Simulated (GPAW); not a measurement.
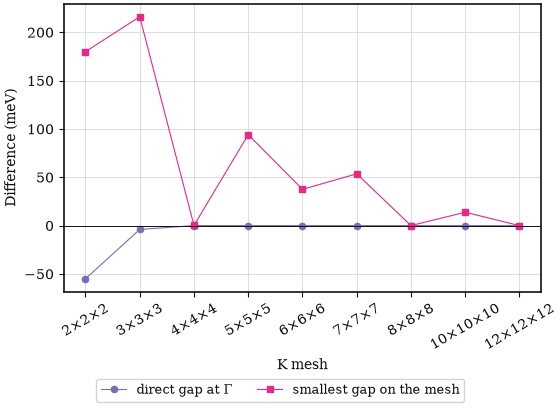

Gaps of LiC, space group Immm (No. 71), 4 atoms in the primitive cell (a = 4.07 Å, b = 4.07 Å, c = 4.07 Å, α = 126.66°, β = 107.16°, γ = 96.19°) as the k mesh is raised, all else fixed. The plot shows differences from the last run, and for the smallest gap from the finest mesh that holds both band edges. Method: PBE, GPAW PAW data sets (gpaw-data 1.2.1), no spin polarisation, no spin-orbit coupling, 800 eV cutoff, Fermi-Dirac smearing of 0.05 eV (GPAW 26.7.0).

### Which k mesh is enough for 10 meV?

The direct gap at Γ starts −55 meV from the last run and stays within 10 meV of it from 3×3×3 on. The smallest gap needs the band edges (W and Γ) on the mesh. The meshes that have them give 3.512 eV (4×4×4), 3.512 eV (8×8×8) and 3.512 eV (12×12×12), the last being the best value; the others give 3.692 eV (2×2×2), 3.728 eV (3×3×3), 3.606 eV (5×5×5), 3.550 eV (6×6×6), 3.566 eV (7×7×7) and 3.526 eV (10×10×10).

```csv
k mesh,direct gap at Γ (eV),smallest gap on the mesh (eV)
2×2×2,3.831,3.692
3×3×3,3.882,3.728
4×4×4,3.886,3.512
5×5×5,3.886,3.606
6×6×6,3.886,3.550
7×7×7,3.886,3.566
8×8×8,3.886,3.512
10×10×10,3.886,3.526
12×12×12,3.886,3.512
```

LDA, GGA and most meta-GGA functionals understate gaps.

Cost: 9 timed runs behind this took 6.2 s to 3.2 min of wall time each (median 34 s), on one thread of Arm Neoverse V1. The hosts were shared, so the times are rough.
